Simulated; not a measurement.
## In₃₁SnSb₃₂ (charge +1): single-point calculation (part 2 of 2)

The same run, continued: In₃₁SnSb₃₂ (defect cell, 64 atoms in the cell, total charge +1); DFT PBE, scalar-relativistic, plane waves, PAW, spin-polarised; cutoff 420 eV, 1×1×1 k-mesh, Gaussian smearing of 0.05 eV, collinear spins. The structure derives from a Materials Project entry.

### Output, continued
```
  k-point 0 ↑: bands = ["-19.3899", "-19.3591", "-19.3589", "-19.3332", "-19.3328", "-19.3229", "-19.3169", "-19.2944", "-19.2944", "-19.2836", ... 330 levels left out ..., "0.7667", "0.8040", "1.1790", "1.2164", "1.3387", "1.3703", "1.4998", "1.5889", "1.6652", "1.6999", "1.7339", "1.8050", "2.4706", "2.9450", "3.1884", "3.2733", "3.3879", "3.4145", "3.4823", "3.5948", "3.8022", "3.9463", "4.2210", "4.3081", "4.4257", "4.4372", "4.4703", "4.5183", "4.5332",
      "4.7175", "4.7995", "4.8267", "4.9285", "4.9852", "5.0201", "5.0907", "5.0987", "5.4261", "5.4919", "5.5614", "5.6043", "5.8367", "5.8490", "5.8885", "5.9363", "6.1194", "6.1514", "6.1523", "6.2510", "6.2923", "6.3573", "6.3891", "6.5368", "6.5859", "6.6370", "6.7032", "6.7352", "6.7826", "6.8445", "6.8664", "6.8865", "6.8997", "6.9296", "6.9593", "6.9718", "6.9779", "7.4566", "7.5131", "7.6849",
      "7.7790", "7.8117", "7.8674", "7.9204", "7.9599", "7.9922", "8.0640", "8.0866", "8.1089", "8.1693", "8.2001", "8.2121", "8.2327", "8.2656", "8.3371", "8.3755", "8.4187", "8.4586", "8.4616", "8.4928", "8.4959", "8.5913", "8.5951", "8.6604", "8.7386", "8.8489", "8.8873", "8.9677", "9.1372", "9.1563", "9.1754", "9.1916", "9.2605", "9.2793", "9.3751", "9.3898", "9.4519", "9.5672", "9.6841", "9.9490",
      "10.1154", "10.2170", "10.2784", "10.3043", "10.3971", "10.4913", "10.5180", "10.6424", "10.6786", "10.6907", "10.7603", "10.7934", "10.8485", "10.9891", "11.1014", "11.1050", "11.1181", "11.2220", "11.2637", "11.2739", "11.3161", "11.3373", "11.5264", "11.6224", "11.6925", "11.7657", "11.8915", "11.9101", "11.9987", "12.0077", "12.0171", "12.0749", "12.1344", "12.1718", "12.2128", "12.2648", "12.3019", "12.3444", "12.3860", "12.3864",
      "12.5075", "12.5257", "12.5346", "12.5886", "12.6500", "12.7287", "12.7434", "12.7577", "12.8525", "12.8831", "12.9088", "12.9621", "12.9890", "13.0419", "13.1150", "13.1267", "13.1457", "13.1528", "13.1808", "13.2713", "13.2789", "13.2942", "13.3231", "13.3455", "13.3698", "13.3954", "13.4133", "13.4332", "13.5145", "13.5854", "13.6197", "13.6928", "13.7686", "14.0187", "14.0479", "14.0713", "14.1566", "14.1929", "14.2207", "14.2630",
      "14.2672", "14.2725", "14.3329", "14.3517", "14.3843", "14.4346", "14.4425", "14.5405", "14.5771", "14.6032", "14.6302"]
  k-point 0 ↓: bands = ["-19.3899", "-19.3591", "-19.3589", "-19.3332", "-19.3328", "-19.3229", "-19.3169", "-19.2944", "-19.2944", "-19.2836", ... 330 levels left out ..., "0.7667", "0.8040", "1.1790", "1.2164", "1.3387", "1.3703", "1.4998", "1.5889", "1.6652", "1.6999", "1.7339", "1.8050", "2.4706", "2.9450", "3.1884", "3.2733", "3.3879", "3.4145", "3.4823", "3.5948", "3.8022", "3.9463", "4.2210", "4.3081", "4.4257", "4.4372", "4.4703", "4.5183", "4.5332",
      "4.7175", "4.7995", "4.8267", "4.9285", "4.9852", "5.0201", "5.0907", "5.0987", "5.4261", "5.4919", "5.5614", "5.6043", "5.8367", "5.8490", "5.8885", "5.9363", "6.1194", "6.1514", "6.1523", "6.2510", "6.2923", "6.3573", "6.3891", "6.5368", "6.5859", "6.6370", "6.7032", "6.7352", "6.7826", "6.8445", "6.8664", "6.8865", "6.8997", "6.9296", "6.9593", "6.9718", "6.9779", "7.4566", "7.5131", "7.6848",
      "7.7790", "7.8117", "7.8674", "7.9204", "7.9599", "7.9922", "8.0640", "8.0866", "8.1089", "8.1693", "8.2001", "8.2121", "8.2328", "8.2656", "8.3371", "8.3755", "8.4187", "8.4586", "8.4616", "8.4928", "8.4959", "8.5913", "8.5951", "8.6604", "8.7386", "8.8489", "8.8873", "8.9677", "9.1372", "9.1563", "9.1754", "9.1916", "9.2605", "9.2793", "9.3751", "9.3898", "9.4519", "9.5672", "9.6841", "9.9490",
      "10.1154", "10.2170", "10.2784", "10.3043", "10.3971", "10.4913", "10.5180", "10.6424", "10.6786", "10.6907", "10.7603", "10.7934", "10.8485", "10.9891", "11.1014", "11.1050", "11.1181", "11.2220", "11.2637", "11.2739", "11.3161", "11.3373", "11.5264", "11.6224", "11.6925", "11.7657", "11.8915", "11.9101", "11.9987", "12.0077", "12.0171", "12.0749", "12.1344", "12.1718", "12.2128", "12.2648", "12.3019", "12.3444", "12.3860", "12.3864",
      "12.5075", "12.5257", "12.5346", "12.5886", "12.6500", "12.7287", "12.7434", "12.7577", "12.8525", "12.8831", "12.9088", "12.9621", "12.9890", "13.0419", "13.1150", "13.1267", "13.1457", "13.1528", "13.1808", "13.2713", "13.2789", "13.2942", "13.3231", "13.3455", "13.3698", "13.3954", "13.4133", "13.4332", "13.5145", "13.5854", "13.6197", "13.6928", "13.7686", "14.0187", "14.0479", "14.0713", "14.1566", "14.1929", "14.2207", "14.2630",
      "14.2672", "14.2725", "14.3329", "14.3517", "14.3843", "14.4347", "14.4425", "14.5405", "14.5771", "14.6032", "14.6302"]
--- Löwdin populations: 64 sites ---
  site symbol       q [e]    m [muB]
     0     Sn     13.9130    -0.0000
     1     In     13.0419     0.0000
     2     In     13.0867     0.0000
     3     In     13.0420     0.0000
     4     In     13.0825     0.0000
     5     In     13.1043    -0.0000
     6     In     13.0988     0.0000
     7     In     13.0817     0.0000
     8     In     13.1237     0.0000
     9     In     13.0788     0.0000
    10     In     13.0986     0.0000
    11     In     13.1239     0.0000
    12     In     13.1256     0.0000
    13     In     13.0918     0.0000
    14     In     13.1046     0.0000
    15     In     13.1207    -0.0000
    16     In     13.0785     0.0000
    17     In     13.1043     0.0000
    18     In     13.1047     0.0000
    19     In     13.0787     0.0000
    20     In     13.0974     0.0000
    21     In     13.1127    -0.0000
    22     In     13.0921    -0.0000
    23     In     13.0856    -0.0000
    24     In     13.1392     0.0000
    25     In     13.1018     0.0000
    26     In     13.0922    -0.0000
    27     In     13.1392     0.0000
    28     In     13.0997     0.0000
    29     In     13.0971     0.0000
    30     In     13.1025     0.0000
    31     In     13.0972     0.0000
    32     Sb     14.7767    -0.0000
    33     Sb     14.7766     0.0000
    34     Sb     14.8110    -0.0000
    35     Sb     14.7975    -0.0000
    36     Sb     14.8251     0.0000
    37     Sb     14.7932    -0.0000
    38     Sb     14.8059     0.0000
    39     Sb     14.8255     0.0000
    40     Sb     14.8401    -0.0000
    41     Sb     14.8036     0.0000
    42     Sb     14.8521     0.0000
    43     Sb     14.8209     0.0000
    44     Sb     14.8490    -0.0000
    45     Sb     14.8033     0.0000
    46     Sb     14.8462     0.0000
    47     Sb     14.8208     0.0000
    48     Sb     14.8499     0.0000
    49     Sb     14.8724    -0.0000
    50     Sb     14.8729     0.0000
    51     Sb     14.8332     0.0000
    52     Sb     14.8496    -0.0000
    53     Sb     14.8725    -0.0000
    54     Sb     14.8679     0.0000
    55     Sb     14.8332     0.0000
    56     Sb     14.7973    -0.0000
    57     Sb     14.8511     0.0000
    58     Sb     14.8589    -0.0000
    59     Sb     14.7886     0.0000
    60     Sb     14.8512     0.0000
    61     Sb     14.8587    -0.0000
    62     Sb     14.8225     0.0000
    63     Sb     14.8222     0.0000
  spilling = 0.001684 (of n_electrons = 896.000000)
--- Bader charges: 64 sites ---
  site symbol  charge [e]  shift [e]    m [muB]
     0     Sn      0.1925     0.0000     0.0000
     1     In      0.3141     0.0000     0.0000
     2     In      0.2779     0.0000     0.0000
     3     In      0.3141     0.0000     0.0000
     4     In      0.3059     0.0000     0.0000
     5     In      0.2852     0.0000     0.0000
     6     In      0.2800     0.0000     0.0000
     7     In      0.3132     0.0000     0.0000
     8     In      0.2704     0.0000     0.0000
     9     In      0.2700     0.0000     0.0000
    10     In      0.2802     0.0000     0.0000
    11     In      0.2704     0.0000     0.0000
    12     In      0.2871     0.0000     0.0000
    13     In      0.3130     0.0000     0.0000
    14     In      0.2697     0.0000     0.0000
    15     In      0.3013     0.0000     0.0000
    16     In      0.3219     0.0000     0.0000
    17     In      0.3016     0.0000     0.0000
    18     In      0.2698     0.0000     0.0000
    19     In      0.3220     0.0000     0.0000
    20     In      0.3089     0.0000     0.0000
    21     In      0.3326     0.0000     0.0000
    22     In      0.3138     0.0000     0.0000
    23     In      0.3227     0.0000     0.0000
    24     In      0.2789     0.0000     0.0000
    25     In      0.3158     0.0000     0.0000
    26     In      0.3138     0.0000     0.0000
    27     In      0.2787     0.0000     0.0000
    28     In      0.2943     0.0000     0.0000
    29     In      0.3163     0.0000     0.0000
    30     In      0.2891     0.0000     0.0000
    31     In      0.3162     0.0000     0.0000
    32     Sb     -0.1868     0.0000     0.0000
    33     Sb     -0.2059     0.0000     0.0000
    34     Sb     -0.2224     0.0000     0.0000
    35     Sb     -0.2920     0.0000     0.0000
    36     Sb     -0.2565     0.0000     0.0000
    37     Sb     -0.2364     0.0000     0.0000
    38     Sb     -0.3110     0.0000     0.0000
    39     Sb     -0.2567     0.0000     0.0000
    40     Sb     -0.2567     0.0000     0.0000
    41     Sb     -0.2591     0.0000     0.0000
    42     Sb     -0.2747     0.0000     0.0000
    43     Sb     -0.2545     0.0000     0.0000
    44     Sb     -0.2617     0.0000     0.0000
    45     Sb     -0.2592     0.0000     0.0000
    46     Sb     -0.2674     0.0000     0.0000
    47     Sb     -0.2548     0.0000     0.0000
    48     Sb     -0.2759     0.0000     0.0000
    49     Sb     -0.2968     0.0000     0.0000
    50     Sb     -0.2883     0.0000     0.0000
    51     Sb     -0.2475     0.0000     0.0000
    52     Sb     -0.2757     0.0000     0.0000
    53     Sb     -0.2970     0.0000     0.0000
    54     Sb     -0.2855     0.0000     0.0000
    55     Sb     -0.2476     0.0000     0.0000
    56     Sb     -0.2430     0.0000     0.0000
    57     Sb     -0.2851     0.0000     0.0000
    58     Sb     -0.2809     0.0000     0.0000
    59     Sb     -0.2552     0.0000     0.0000
    60     Sb     -0.2852     0.0000     0.0000
    61     Sb     -0.2806     0.0000     0.0000
    62     Sb     -0.2706     0.0000     0.0000
    63     Sb     -0.2707     0.0000     0.0000
  estimated error of the sums over rays = 4.4e-4 e
```

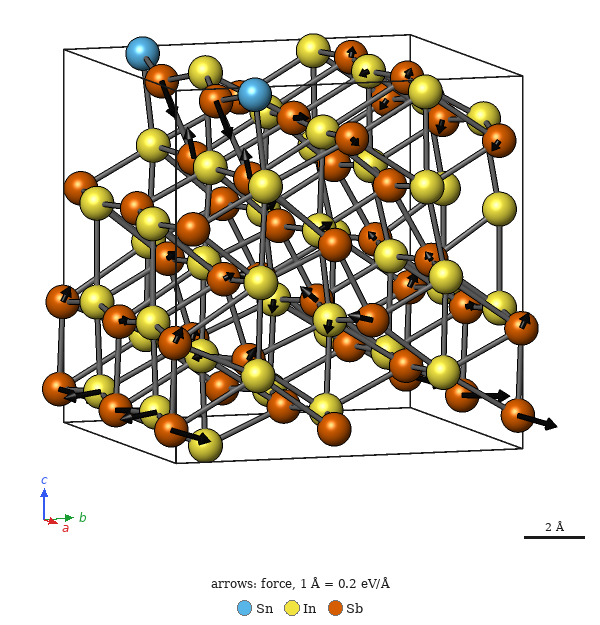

Figure 1. Forces on the atoms as black arrows (ball-and-stick view of the cell of the calculation, seen slightly off an axis); the smallest are left out. The largest act on Sb34 (0.34 eV/Å); Sb33 (0.30 eV/Å); Sb59, Sb62 (0.29 eV/Å); In4 (0.27 eV/Å), among others. Atoms are counted from 1 in the order of the input and aren't labelled in the picture. 

The run was set up as follows.

### Input file
```yaml
crystal:
  lattice:
    - [11.706156, 0.0, 0.0]
    - [0.0, 12.317744, 0.0]
    - [0.0, 0.0, 12.643168]
  atoms:
    - { symbol: Sn, position: [0.0001360021, 0.2273270506, -0.0200142049], spin: 0.5 }
    - { symbol: In, position: [0.249706111, 0.024762299, 0.1089592564] }
    - { symbol: In, position: [0.5001137675, 0.2467857268, -0.0168752516] }
    - { symbol: In, position: [0.7505589486, 0.0240533404, 0.1087163036] }
    - { symbol: In, position: [0.0001242434, 0.7196704195, -0.0318501552] }
    - { symbol: In, position: [0.0001176863, 0.2366240047, 0.225748898], spin: 0.5 }
    - { symbol: In, position: [0.2483197645, 0.5129461625, 0.0947782045] }
    - { symbol: In, position: [0.5001218947, 0.717252686, -0.0314929573] }
    - { symbol: In, position: [0.2500384573, 0.014412419, 0.3495954753] }
    - { symbol: In, position: [0.5001439752, 0.2356153722, 0.2239808186] }
    - { symbol: In, position: [0.7519934533, 0.5128454093, 0.0947715344] }
    - { symbol: In, position: [0.7502245291, 0.0143915783, 0.3494419421] }
    - { symbol: In, position: [0.0001218268, 0.7712137682, 0.2136243146] }
    - { symbol: In, position: [0.0001195173, 0.2446737117, 0.4751180058] }
    - { symbol: In, position: [0.2502871527, 0.5250822801, 0.3368980979] }
    - { symbol: In, position: [0.5001243858, 0.7739011095, 0.2124795694] }
    - { symbol: In, position: [0.2502248749, 0.0141327904, 0.6145397771] }
    - { symbol: In, position: [0.5001549871, 0.2428689258, 0.4728799841] }
    - { symbol: In, position: [0.7499739465, 0.5251348648, 0.3368934791] }
    - { symbol: In, position: [0.7500259714, 0.014174631, 0.6144645998] }
    - { symbol: In, position: [0.0001157166, 0.7784044065, 0.4695211148] }
    - { symbol: In, position: [0.0001324979, 0.2580605224, 0.7326718971], spin: 0.5 }
    - { symbol: In, position: [0.2505678561, 0.4949989726, 0.5779593828] }
    - { symbol: In, position: [0.5001366245, 0.7819909499, 0.4701625424] }
    - { symbol: In, position: [0.2505316905, -0.0316585292, 0.8589040224] }
    - { symbol: In, position: [0.5001284436, 0.2605895538, 0.7282633675] }
    - { symbol: In, position: [0.7497150662, 0.4948600295, 0.5779804292] }
    - { symbol: In, position: [0.7497342337, -0.0317277632, 0.8587574826] }
    - { symbol: In, position: [0.0001236739, 0.7243332314, 0.7130421055] }
    - { symbol: In, position: [0.2500700824, 0.5049631014, 0.8414139329] }
    - { symbol: In, position: [0.5001231919, 0.7225852914, 0.7158058215] }
    - { symbol: In, position: [0.7501854027, 0.5049299231, 0.8414253792] }
    - { symbol: Sb, position: [0.0002489717, -0.0133356493, 0.0896155283], spin: 0.5 }
    - { symbol: Sb, position: [0.5000121702, -0.0120211628, 0.0885035226] }
    - { symbol: Sb, position: [0.0001458385, 0.4566206028, 0.0737703597], spin: 0.5 }
    - { symbol: Sb, position: [0.0001510633, -0.0032042468, 0.3230654249] }
    - { symbol: Sb, position: [0.2487814039, 0.2897478045, 0.2383364238] }
    - { symbol: Sb, position: [0.5001480155, 0.4726083595, 0.0789451536] }
    - { symbol: Sb, position: [0.5001259046, -0.0014185042, 0.3253217114] }
    - { symbol: Sb, position: [0.7514624688, 0.2897131514, 0.2384314829] }
    - { symbol: Sb, position: [9.1447e-05, 0.566629819, 0.3619550672] }
    - { symbol: Sb, position: [0.2486523605, 0.7442379701, 0.2054540185] }
    - { symbol: Sb, position: [0.0001305889, 0.0492491721, 0.6257918426] }
    - { symbol: Sb, position: [0.2498057893, 0.2189584737, 0.4580493136] }
    - { symbol: Sb, position: [0.5001562152, 0.5680695061, 0.3590730059] }
    - { symbol: Sb, position: [0.7515853804, 0.7442520954, 0.2054230705] }
    - { symbol: Sb, position: [0.5001278758, 0.0496513937, 0.6270391388] }
    - { symbol: Sb, position: [0.7504762598, 0.2189145988, 0.4580932609] }
    - { symbol: Sb, position: [0.000135102, 0.4588835897, 0.5678343674] }
    - { symbol: Sb, position: [0.2497232568, 0.8177444947, 0.485935081] }
    - { symbol: Sb, position: [0.0001543499, -0.0674995332, 0.828932758] }
    - { symbol: Sb, position: [0.2494224596, 0.2952155118, 0.724115489] }
    - { symbol: Sb, position: [0.5001569493, 0.4576871566, 0.564287519] }
    - { symbol: Sb, position: [0.7505067623, 0.8177248846, 0.4858777393] }
    - { symbol: Sb, position: [0.5001288122, -0.069205458, 0.8296999363] }
    - { symbol: Sb, position: [0.7508329337, 0.2951203967, 0.7243197198] }
    - { symbol: Sb, position: [0.0001289971, 0.5075833854, 0.851392079] }
    - { symbol: Sb, position: [0.2506804269, 0.6984701693, 0.6905876238] }
    - { symbol: Sb, position: [0.2572141058, 0.1991074157, 0.9356014307], spin: 0.5 }
    - { symbol: Sb, position: [0.5001309306, 0.5011769299, 0.8517147909] }
    - { symbol: Sb, position: [0.7495514395, 0.6983943147, 0.6905285599] }
    - { symbol: Sb, position: [0.7430251539, 0.1989750303, 0.9357613923], spin: 0.5 }
    - { symbol: Sb, position: [0.2502436592, 0.7479508068, 0.9773115295] }
    - { symbol: Sb, position: [0.75000563, 0.7479017325, 0.977278855] }
magnetization:
  spin_polarized: true
total_charge: 1
basis:
  ecutwfc: 420
  fft_grid_basis: typed
kpoints:
  mp_grid: { grid: [1, 1, 1] }
hamiltonian:
  xc: pbe
  pseudopotentials: { kind: paw }
scf:
  occupations: { method: gaussian, width: 0.05 }
output:
  forces: true
  stress: false
  eigenvalues: true
  bader: true
  write_density: true
  volumetric_format: npy
  populations: true
```

Command:
```bash
dft run input.yaml --threads 8 --pin off --max-ram 16384MiB --backend cpu --events-out ev --progress --plain --runs-dir out
```

### Results in brief

```tsv
quantity	value
outcome	converged
electrons treated	896
free energy	−387070.9143 eV
Fermi energy	9.817 eV
gap on the k-point mesh	0.27 eV
net moment of the cell	0.00 μB
integrated absolute moment	0.00 μB
largest force (length of the vector)	0.345 eV/Å
hardware	8 threads of AMD EPYC (Zen 3), 32 GiB of memory available, shared host
wall time	2.3 min (CPU time 18 min)
peak memory	5 GiB
```

### Notes

Warnings of the run: starting moments were lost or changed. The cell is charged and computed with a neutralising background, so its energy and pressure depend on the cell and aren't those of a real crystal. The mesh needn't hold the band edges, so the true gap of this method can differ. The k-point mesh may be coarse for a cell of this size, so the results may not be converged.
